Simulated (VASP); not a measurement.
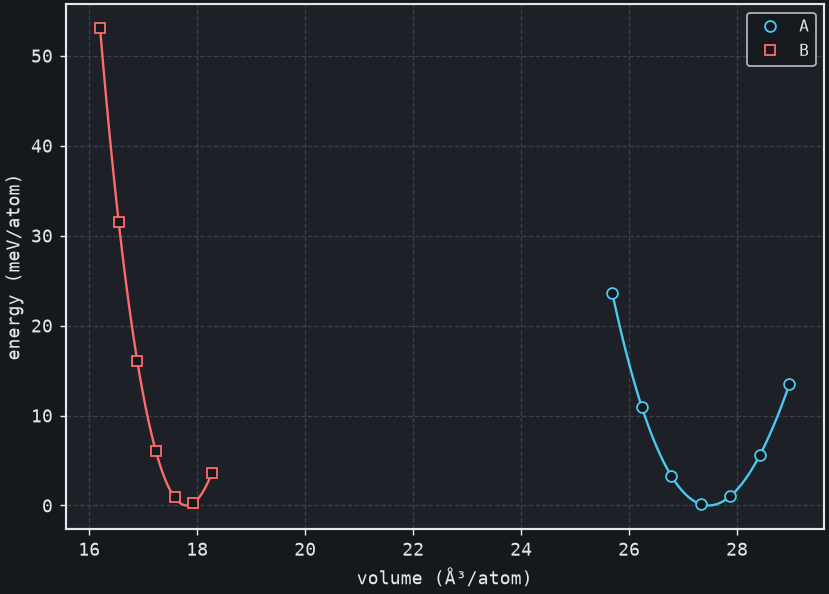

The figure compares two calculations of the energy against volume, each curve from its own zero. The first is for ScS, space group Fm-3m (No. 225).

The cell holds 2 atoms.

Calculation (VASP 6.6.1): plane-wave DFT, no spin polarisation; energies at scaled volumes of the given cell, shape and fractions fixed, counted from the fit's minimum, third-order Birch-Murnaghan fit. Level: PBE.

| setting | value |
| --- | --- |
| k mesh | 9×9×9 |
| occupations | Fermi–Dirac |
| smearing width | 0.05 eV |
| potentials | VASP PAW PBE potentials, recommended |
| wave cutoff | 520 eV |

In the second, S is replaced by Bi on all its sites, which gives ScBi in the same structure. The second calculation uses k mesh 8×8×8.

Question: Which of A and B is the second calculation, and what did the change do?

Answer: A. The equilibrium volume rises from 17.80 to 27.47 Å³/atom (+54 %) and the bulk modulus falls from 99.5 to 58.1 GPa (−42 %).

For ScBi, limits of the calculation: spin-orbit coupling left out, heavy elements.

V0 and the bulk modulus come from third-order Birch–Murnaghan fits.

Wall time of the runs with 2 atoms in the input: PBE single point (2 runs), 15 to 24 s each; PBE equation of state (14 runs), 17 s to 2.9 min each. They ran on one MPI rank of Intel Xeon Platinum 8488C (Sapphire Rapids). Launch command: `mpirun -np 1 vasp_std > vasp.out`. This isn't a like-for-like benchmark. The hosts were shared, so the times are rough.
